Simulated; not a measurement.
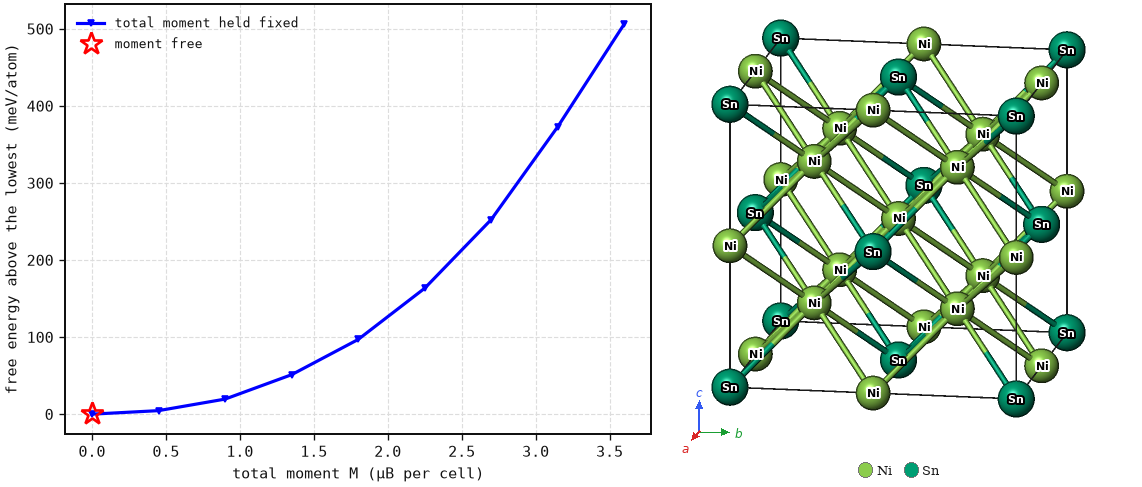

Beside the plot: the structure in its conventional cell.

Fixed-spin-moment scan.
The run: Ni3Sn (Fm-3m, 4 atoms in the cell), by the program, DFT, LDA+U, PAW, plane waves, scalar-relativistic; cutoff 420 eV, 8×8×8 k-mesh, Fermi–Dirac smearing of 0.05 eV, collinear spins, U = 6.2 eV on Ni d.

**Which total moment is preferred in this cell?**

Among the held moments the energy is lowest at M = 0 μB. The best free run ends at M = 0.0 μB, at or below every held value. Antiparallel orders weren't tried, and these are the states found from these starts; lower ones may exist.

Timing: 11 timed runs behind this (inputs of 4 atoms) took 3.2 to 46 s of wall time each (median 6.4 s), on 2 threads (processor not recorded). The program was a development build.
